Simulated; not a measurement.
# Calculations on YMnO3

### Relaxation

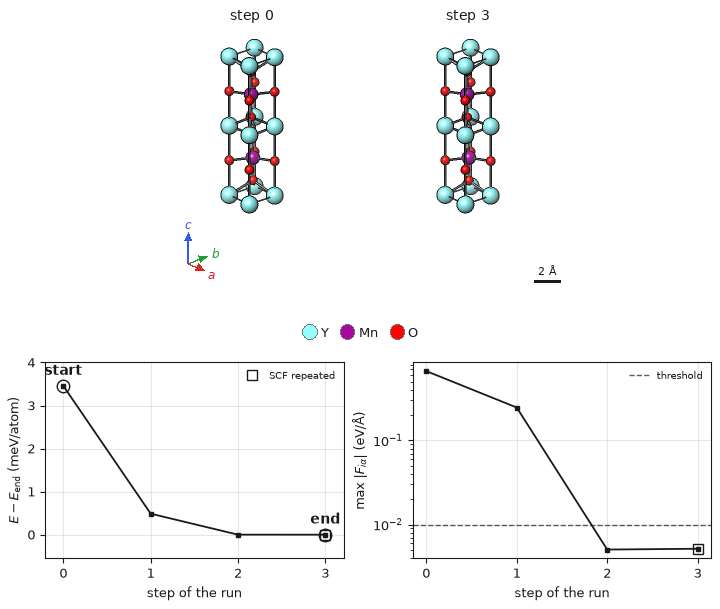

First and last geometry of a relaxation of solid YMnO3 (set up in P6_3/mmc), with the history of the run. Style: ball-and-stick. Shown: the cell of the calculation, from a free direction.

Case: the database's cell, atoms relaxed.

Computed with DFT PBEsol, scalar-relativistic, plane waves, PAW.

Input file:
```yaml
crystal:
  lattice:
    - [3.63011, 0.0, 0.0]
    - [-1.815055, 3.1437674785, 0.0]
    - [0.0, 0.0, 11.3535]
  atoms:
    - { symbol: "Y", position: [0.0, 0.0, 0.0] }
    - { symbol: "Y", position: [0.0, 0.0, 0.5] }
    - { symbol: Mn, position: [0.3333333333, 0.6666666667, 0.25], spin: 3.41 }
    - { symbol: Mn, position: [0.6666666667, 0.3333333333, 0.75], spin: 3.41 }
    - { symbol: O, position: [0.0, 0.0, 0.25] }
    - { symbol: O, position: [0.0, 0.0, 0.75] }
    - { symbol: O, position: [0.3333333333, 0.6666666667, 0.08707] }
    - { symbol: O, position: [0.6666666667, 0.3333333333, 0.58707] }
    - { symbol: O, position: [0.3333333333, 0.6666666667, 0.41293] }
    - { symbol: O, position: [0.6666666667, 0.3333333333, 0.91293] }
basis:
  ecutwfc: 420
kpoints:
  mp_grid: { grid: [12, 12, 4] }
hamiltonian:
  xc: pbesol
scf:
  occupations: { method: gaussian, width: 0.1 }
output:
  forces: true
  stress: true
  eigenvalues: true
  populations: true
magnetization:
  spin_polarized: true
relax:
  adjacent_minimum: "off"
  f_tol: 0.01
  max_steps: 40
```

Run as
```bash
dft run input.yaml --threads 2 --pin off --max-ram 5120MiB --backend cpu --events-out ev --progress --plain --runs-dir out
```

### Did the run converge, and what did it change?

It converged. The largest moves, 0.026 Å, are those of O7, O8, O9 and O10. O10 goes along +c. Y and Mn stay in place. The cell doesn't change. Among the contacts that change: Mn3–O7 1.850 → 1.876 Å, Y1–O10 2.317 → 2.306 Å. The space group stays P6_3/mmc (No. 194). Over 2 accepted moves (3 points after the start) the energy falls by 3.5 meV per atom. The largest force component goes from 0.67 to 0.0052 eV/Å. 1 step only repeated the SCF at the same geometry. Cost: 100 s on 2 threads of Intel(R) Xeon(R) Platinum 8259CL CPU @ 2.50GHz (Skylake/Cascade Lake) (shared host), peak memory 0.94 GiB.

### Relaxation

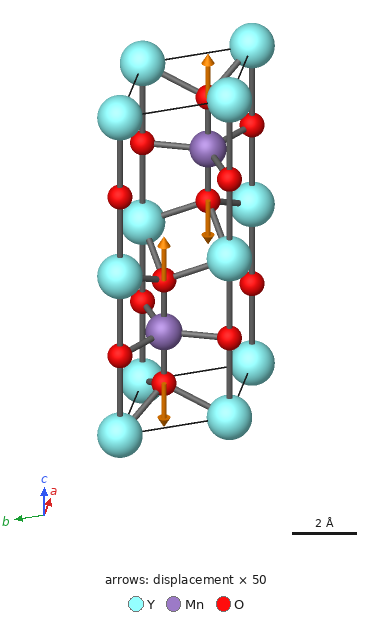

This is a relaxation of a crystal of YMnO3 (set up in P6_3/mmc) (coarse preliminary run). The starting structure is drawn; orange arrows show the displacements (the part carried along by the change of the cell is left out), magnified 50 times.

A ball-and-stick model of the cell of the calculation, seen from a free direction.

Computed with an electronic-structure code, DFT PBEsol, scalar-relativistic, plane waves, PAW.

The input:
```yaml
crystal:
  lattice:
    - [3.63011, 0.0, 0.0]
    - [-1.815055, 3.1437674785, 0.0]
    - [0.0, 0.0, 11.3535]
  atoms:
    - { symbol: "Y", position: [0.0, 0.0, 0.0] }
    - { symbol: "Y", position: [0.0, 0.0, 0.5] }
    - { symbol: Mn, position: [0.3333333333, 0.6666666667, 0.25], spin: 3.42 }
    - { symbol: Mn, position: [0.6666666667, 0.3333333333, 0.75], spin: 3.42 }
    - { symbol: O, position: [0.0, 0.0, 0.25] }
    - { symbol: O, position: [0.0, 0.0, 0.75] }
    - { symbol: O, position: [0.3333333333, 0.6666666667, 0.08707] }
    - { symbol: O, position: [0.6666666667, 0.3333333333, 0.58707] }
    - { symbol: O, position: [0.3333333333, 0.6666666667, 0.41293] }
    - { symbol: O, position: [0.6666666667, 0.3333333333, 0.91293] }
basis:
  ecutwfc: 420
kpoints:
  mp_grid: { grid: [6, 6, 2] }
hamiltonian:
  xc: pbesol
scf:
  occupations: { method: gaussian, width: 0.1 }
output:
  forces: true
  stress: true
  eigenvalues: true
  populations: true
magnetization:
  spin_polarized: true
relax:
  adjacent_minimum: "off"
  f_tol: 0.05
  max_steps: 80
  cell: { stress_tol: 0.5 }
```

Run as
```bash
dft run input.yaml --threads 2 --pin off --max-ram 5120MiB --backend cpu --events-out ev --progress --plain --runs-dir out
```

> What happened in the run?

The largest moves relative to the cell, 0.031 Å, are those of O7, O8, O9 and O10. O8 goes along −c. Mn and Y stay in place. The volume changes by −5.1 %, with a = b 3.630 → 3.566 Å (−1.8 %), c 11.354 → 11.169 Å (−1.6 %). Among the contacts that change: Y1–Y1 3.630 → 3.566 Å, Y1–O10 2.317 → 2.264 Å, Y1–O5 2.838 → 2.792 Å, Mn3–O5 2.096 → 2.059 Å. The space group stays P6_3/mmc (No. 194). Over 5 accepted moves (6 points after the start) the energy falls by 21.9 meV per atom. Largest force component: 0.67 eV/Å at the start, 0.00036 eV/Å at the end. Pressure: −7.80 GPa at the start and −0.29 GPa at the end. The SCF was repeated once at an unchanged geometry on a basis and grid sized afresh for the cell, which shifted the energy by 1.9 meV per atom at most. The run took 60 s on 2 threads of Intel(R) Xeon(R) Platinum 8259CL CPU @ 2.50GHz (Skylake/Cascade Lake), with other jobs on the host, peak memory 0.63 GiB.

### A change

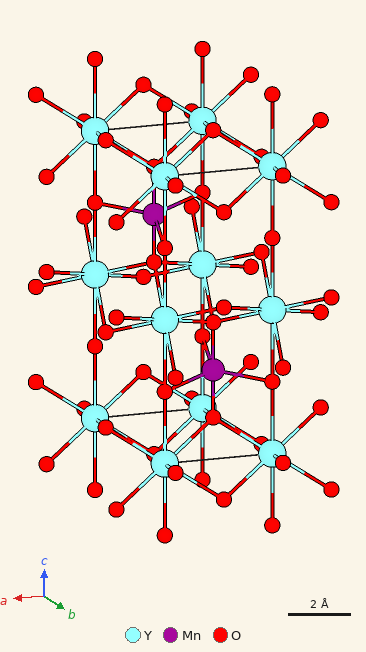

This is crystalline YMnO$_{3}$ (set up in P6_3/mmc). Style: ball-and-stick. Shown: the cell of the calculation, from a free direction.

Computed with DFT PBEsol, scalar-relativistic, plane waves, PAW. Settings: plane-wave cutoff 420 eV; k-point mesh 12 × 12 × 4; occupations gaussian; smearing width 0.1 eV; collinear spin.

Now this is done to it. The volume is changed by +10.0 %. The cell's shape and the atoms are relaxed at that volume.

The input:
```yaml
crystal:
  lattice:
    - [3.6832202201, 0.0, 0.0]
    - [-1.8416101101, 3.1897622784, 0.0]
    - [0.0, 0.0, 11.4961840265]
  atoms:
    - { symbol: "Y", position: [0.0, 0.0, 0.0] }
    - { symbol: "Y", position: [0.0, 0.0, 0.5] }
    - { symbol: Mn, position: [0.3333333333, 0.6666666667, 0.25], spin: 3.41 }
    - { symbol: Mn, position: [0.6666666667, 0.3333333333, 0.75], spin: 3.41 }
    - { symbol: O, position: [0.0, 0.0, 0.25] }
    - { symbol: O, position: [0.0, 0.0, 0.75] }
    - { symbol: O, position: [0.3333333333, 0.6666666667, 0.0847079129] }
    - { symbol: O, position: [0.6666666667, 0.3333333333, 0.5847079129] }
    - { symbol: O, position: [0.3333333333, 0.6666666667, 0.4152920871] }
    - { symbol: O, position: [0.6666666667, 0.3333333333, 0.9152920871] }
basis:
  ecutwfc: 420
kpoints:
  mp_grid: { grid: [12, 12, 4] }
hamiltonian:
  xc: pbesol
scf:
  occupations: { method: gaussian, width: 0.1 }
output:
  forces: true
  stress: true
  eigenvalues: true
  populations: true
  write_density: true
  write_potential: true
  elf: true
  volumetric_format: npy
magnetization:
  spin_polarized: true
relax:
  adjacent_minimum: "off"
  f_tol: 0.01
  max_steps: 30
  cell: { stress_tol: 0.1, fix: [volume] }
```

Command:
```bash
dft run input.yaml --threads 2 --pin off --max-ram 5120MiB --backend cpu --events-out ev --progress --plain --runs-dir out
```

### What does the calculation give for the changed structure?

The energy rises by 56.0 meV per atom. Pressure: 0.0 GPa before, −13.4 GPa after. The absolute magnetisation per cell goes from 8.16 to 8.22 μB (net moment 8.00 and 8.00 μB). The drawn cell changes as follows: a = b 3.563 → 3.688 Å (+3.5 %), c 11.166 → 11.466 Å (+2.7 %); the volume changes by +10.0 %. The largest moves relative to the cell, 0.008 Å, are those of O7, O8, O9 and O10. O10 goes along −c. Mn and Y stay in place. Among the bonded contacts that change: O–Y 2.262 → 2.341 Å, O–Y 2.791 → 2.866 Å, Mn–O 2.057 → 2.129 Å, Mn–O 1.850 → 1.893 Å. The space group stays P6_3/mmc (No. 194).

The changed structure in the same view:

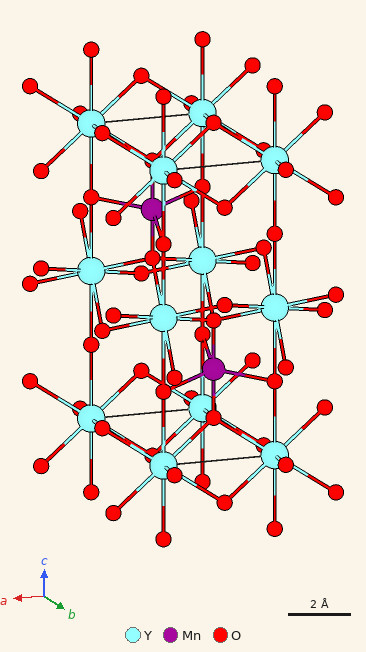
